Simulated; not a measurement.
# Calculations on VSi2

### Relaxation

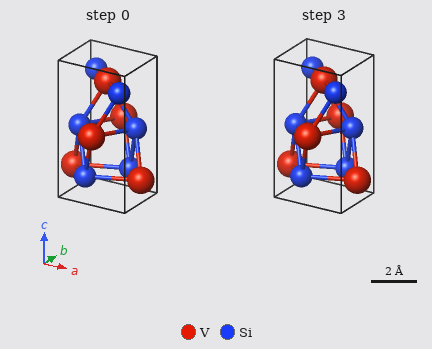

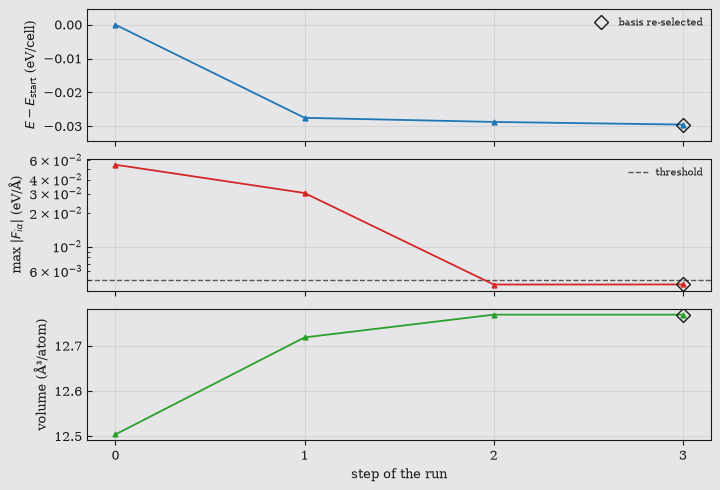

First and last geometry of a relaxation of a crystal of VSi$_{2}$ (set up in P6_222), with the history of the run. A ball-and-stick model of the cell of the calculation, seen slightly off an axis.

These are results of DFT PBE, scalar-relativistic, plane waves, PAW, not measurements. Settings: plane-wave cutoff 420 eV; k-point mesh 12 × 12 × 6; occupations gaussian; smearing width 0.1 eV; no spin polarisation; cell and atoms relaxed; force threshold 0.005 eV/Å; at most 80 steps.

**Read the history and describe the run.**

It converged. After 2 accepted moves (3 points after the start) the energy has fallen by 29.5 meV per cell of the calculation. The largest force component goes from 0.055 to 0.0046 eV/Å. The pressure goes from 3.92 to 0.03 GPa. At 1 point the geometry stayed and the basis and grid were re-selected for the new cell (energy shift of 0.8 meV per cell of the calculation at most each time). The atoms keep their places relative to the cell (all moves are under 0.005 Å). Cell: a = b 4.535 → 4.565 Å (+0.7 %), c 6.319 → 6.368 Å (+0.8 %). Volume +2.1 %. Near-neighbour distances that change, for instance: Si–Si 2.553 → 2.574 Å, Si–Si 2.463 → 2.482 Å, Si–V 2.602 → 2.620 Å, Si–V 2.489 → 2.507 Å. The space group stays P6_222 (No. 180).

```csv
step,"E − E(0), meV/atom","largest force component, eV/Å","pressure, GPa","volume, Å³/atom",note
0,0.00,0.0546,3.92,12.504,
1,-3.06,0.0304,0.75,12.719,
2,-3.19,0.0046,0.03,12.769,
3,-3.28,0.0046,0.03,12.769,"same geometry, new basis"
```

### Relaxation

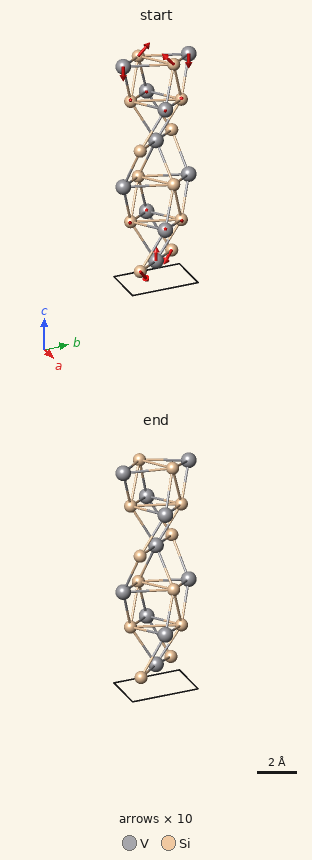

The structure of a slab of composition VSi2 (cut from the P6_222 phase) before (top) and after (bottom) a relaxation, at one scale. The red arrows give the displacements, 10 times their true length.

Style: ball-and-stick. Shown: the cell of the calculation, outlined in the plane, without the vacuum, slightly off an axis.

Case: (0 0 1) slab, atoms relaxed. The slab is the (0 0 1) face of VSi2.

All numbers below come from DFT PBE, scalar-relativistic, plane waves, PAW.

Input
```yaml
crystal:
  lattice:
    - [4.56506046, 0.0, 0.0]
    - [-2.28253023, 3.9534583282, 0.0]
    - [0.0, 0.0, 25.6127420415]
  atoms:
    - { symbol: V, position: [0.5, 0.5, 0.2928230015] }
    - { symbol: Si, position: [0.1627966388, 0.8372033612, 0.2928230015] }
    - { symbol: Si, position: [0.8372033612, 0.1627966388, 0.2928230015] }
    - { symbol: V, position: [0.0, 0.5, 0.3756938009] }
    - { symbol: Si, position: [0.3255932777, 0.1627966388, 0.3756938009] }
    - { symbol: Si, position: [0.6744067223, 0.8372033612, 0.3756938009] }
    - { symbol: V, position: [0.5, 0.0, 0.4585646003] }
    - { symbol: Si, position: [0.1627966388, 0.3255932777, 0.4585646003] }
    - { symbol: Si, position: [0.8372033612, 0.6744067223, 0.4585646003] }
    - { symbol: V, position: [0.5, 0.5, 0.5414353997] }
    - { symbol: Si, position: [0.1627966388, 0.8372033612, 0.5414353997] }
    - { symbol: Si, position: [0.8372033612, 0.1627966388, 0.5414353997] }
    - { symbol: V, position: [0.0, 0.5, 0.6243061991] }
    - { symbol: Si, position: [0.3255932777, 0.1627966388, 0.6243061991] }
    - { symbol: Si, position: [0.6744067223, 0.8372033612, 0.6243061991] }
    - { symbol: V, position: [0.5, 0.0, 0.7071769985] }
    - { symbol: Si, position: [0.1627966388, 0.3255932777, 0.7071769985] }
    - { symbol: Si, position: [0.8372033612, 0.6744067223, 0.7071769985] }
basis:
  ecutwfc: 420
kpoints:
  mp_grid: { grid: [9, 9, 1] }
hamiltonian:
  xc: pbe
scf:
  occupations: { method: gaussian, width: 0.1 }
output:
  forces: true
  eigenvalues: true
  write_density: true
  write_potential: true
  elf: true
  volumetric_format: npy
relax:
  adjacent_minimum: "off"
  f_tol: 0.02
  max_steps: 60
efield:
  axis: 3
  dipole_correction: true
  ramp_width: 0.04
```

Launched with:
```bash
dft run input.yaml --threads 4 --pin off --max-ram 8192MiB --backend cpu --events-out ev --progress --plain --runs-dir out
```

What changed between the two?

The largest moves relative to the layer's centre, 0.097 Å, are those of Si2, Si3, Si17 and Si18. Si18 goes at 48° to the normal (+c side). Largest moves by element: Si 0.097 Å, V 0.079 Å. The lattice vectors keep their values. Among the contacts that change: Si17–Si18 2.574 → 2.711 Å, Si17–Si18 (another image) 2.667 → 2.558 Å, Si14–V16 2.507 → 2.430 Å, Si14–Si17 2.482 → 2.548 Å. Over 4 accepted moves (5 points after the start) the energy falls by 0.192 eV per cell of the calculation. Largest force component: 0.89 eV/Å at the start, 0.013 eV/Å at the end. 1 step only repeated the SCF at the same geometry.

### A change

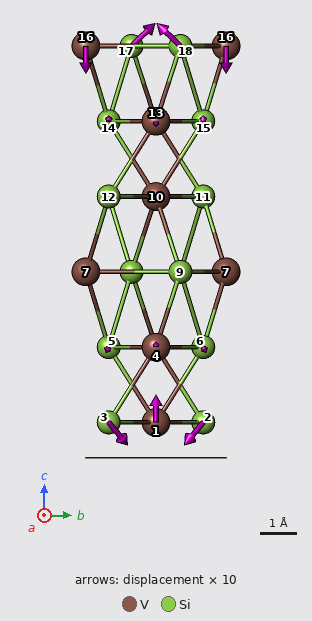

A (0 0 1) slab of VSi$_{2}$ as cut from the relaxed bulk. The purple arrows show how the atoms are displaced, magnified 10 times. A ball-and-stick model of the 2 × 1 repeat of the cell, outlined in the plane, without the vacuum, seen along the a axis.

All numbers below come from DFT PBE, scalar-relativistic, plane waves, PAW. Set-up: plane-wave cutoff 420 eV; occupations gaussian; smearing width 0.1 eV; no spin polarisation. The k-mesh is chosen for each cell (9×9×6, 9×9×1).

### Describe the change and its computed effect.

The atoms of the slab are relaxed at the bulk's in-plane cell. The surface energy (mean of the two faces) falls from 2.23 to 2.15 J/m². The top spacing, between the VSi2 and VSi2 planes, goes from 2.12 to 2.13 Å (+0.5 %), the bottom one (VSi2 to VSi2) from 2.12 to 2.13 Å (+0.5 %). The top plane rumples by 0.14 Å. The cell stays as it was. The largest moves relative to the layer's centre, 0.097 Å, are those of Si atoms. Largest moves by element: Si 0.097 Å, V 0.079 Å. Near-neighbour distances before and after: Si–Si 2.574 → 2.559 to 2.711 Å, Si–Si 2.667 → 2.558 to 2.683 Å, Si–V 2.507 → 2.430 to 2.548 Å, Si–Si 2.482 → 2.490 to 2.548 Å.

Wall time of the runs, where recorded: PBE single point (2 runs, 9 to 18 atoms), 5.4 to 70 s each; PBE cell relaxation (9 atoms), 41 s; PBE relaxation (18 atoms), 5.5 min. They ran on 4 threads of Arm Neoverse V2. Each time covers all that its run computed. The hosts were shared, and the program was a development build.
